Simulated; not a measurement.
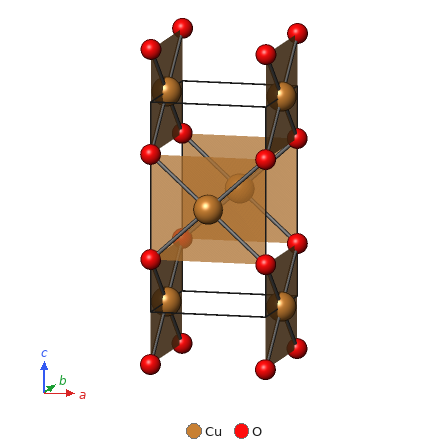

System: CuO, space group C2/c (No. 15). The picture shows the cell.

The given structure:
```
CELL_PARAMETERS angstrom
2.87950 0.00000 0.00000
0.03907 2.87928 0.00000
0.01750 0.01724 5.17634
ATOMIC_POSITIONS crystal
Cu 0.50000 0.00000 0.50000
Cu 0.00000 0.50000 0.00000
O 0.00158 0.99833 0.25011
O 0.99842 0.00167 0.74989
```

One of the inputs:
```
crystal:
  lattice:
    - [2.8795009639, 0.0, 0.0]
    - [0.039072758, 2.8792794796, 0.0]
    - [0.0174953863, 0.0172449008, 5.1763391994]
  atoms:
    - { symbol: Cu, position: [0.5, 0.0, 0.5], spin: 2.5 }
    - { symbol: Cu, position: [0.0, 0.5, 0.0], spin: 2.5 }
    - { symbol: O, position: [0.00157603, 0.99832822, 0.2501129] }
    - { symbol: O, position: [0.99842397, 0.00167178, 0.7498871] }
basis:
  ecutwfc: 420
kpoints:
  mp_grid: { grid: [14, 14, 8] }
hamiltonian:
  xc: pbe
  hubbard: { sites: [{ species: Cu, l: d, u_eff: 4.0 }] }
scf:
  occupations: { method: gaussian, width: 0.05 }
output:
  forces: true
  stress: true
  eigenvalues: true
  populations: true
magnetization:
  spin_polarized: true
```

Calculation: several magnetic starts of one crystal ranked at fixed atoms, signs over the magnetic atoms (u up, d down); plane-wave DFT of a periodic cell, U on orthogonalised atomic d orbitals. Level: PBE. Hubbard U_eff: Cu 4 eV.

- cell charge: 0 e
- exact exchange fraction: 0
- potentials: PAW default
- wave cutoff: 420 eV
- k mesh: 14x14x8
- occupation rule: Gaussian
- occupation width: 0.05 eV

Predict the energy above the lowest of each magnetic start. The cases: non-magnetic; parallel large.

Among these starts the lowest is parallel large; non-magnetic is 31.1 meV/atom higher.

```
magnetic start  energy above the lowest (meV/atom)  largest site moment (μB)    final order
  non-magnetic                                31.1                     0.000   non-magnetic
parallel large                                 0.0                     0.585  ferromagnetic
```

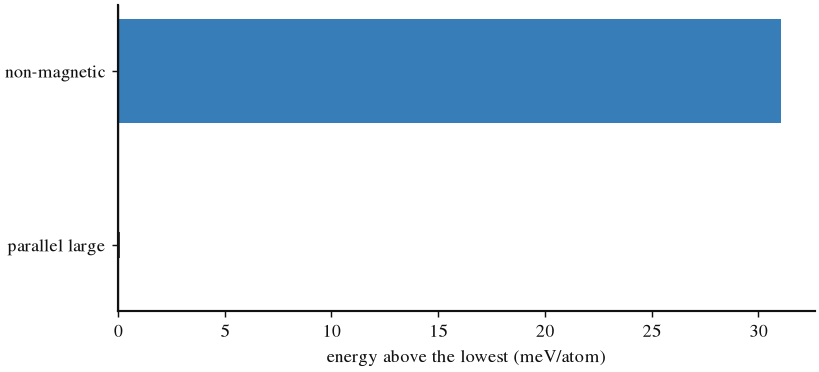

Keep in mind: filled bands differ between k-points; the state may not be the lowest.

Of two timed runs behind this (PBE+U single point; inputs of 4 atoms), the shorter needed 36 s of wall time and the longer 2 min, on 2 threads (processor not recorded). The program was a development build.
